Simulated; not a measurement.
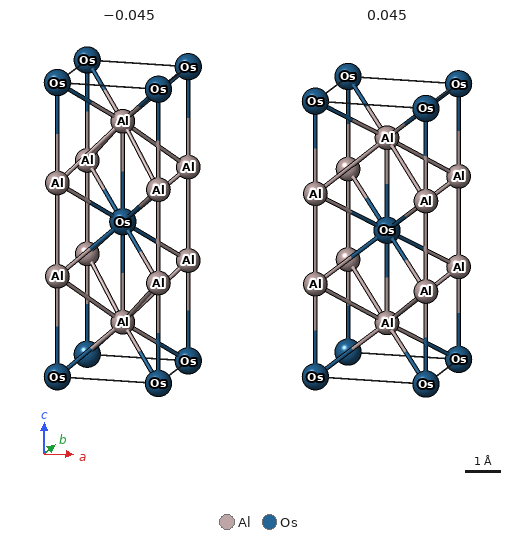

A crystal of Al2Os (set up in I4/mmm), under biaxial strain in the a–b plane (c and atoms relaxed), with energies (extrapolated to zero smearing) counted from the relaxed crystal, which is the row at zero. The picture shows the first and the last member. A ball-and-stick model of the cell of the calculation, seen slightly off an axis.

Computed with an electronic-structure code: DFT PBEsol, scalar-relativistic, plane waves, PAW. Settings: plane-wave cutoff 420 eV; k-point mesh 12 × 12 × 4; occupations gaussian; smearing width 0.02 eV; no spin polarisation; force threshold 0.008 eV/Å.

```
strain  energy (meV/atom)  a (Å)  c (Å)
−0.045              73.76  3.013  8.635
 −0.03              32.15  3.061  8.503
−0.015               7.89  3.108  8.391
   0.0               0.00  3.155  8.297
 0.015                  ?      ?      ?
  0.03              28.59  3.250  8.148
 0.045              62.51  3.297  8.089
```

**One row is withheld. What does the calculation give there?**

A parabola through three neighbouring rows (−0.015, 0.0, 0.03) gives, with Lagrange weights, (−0.3333)(7.89) + (1.0000)(0.00) + (0.3333)(28.59) = 6.90 meV/atom. The calculation gives 7.32 meV/atom (a = 3.203 Å, c = 8.216 Å). The estimate is 0.42 meV/atom too low. From the first member to the last: Al–Os 2.948 → 2.717 Å, Al–Os 2.533 → 2.683 Å, Al–Al 2.740 → 2.654 Å.

The whole series:

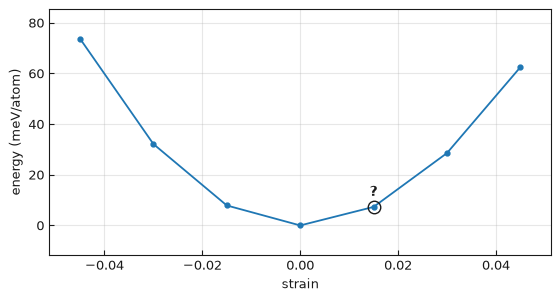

Wall-clock times with 6 atoms in the input, where recorded: PBEsol single point, 13 s; PBEsol cell relaxation (6 runs), 50 to 61 s each. They ran on one thread (processor not recorded). The times give a sense of scale, and aren't a controlled comparison. The program was a development build.
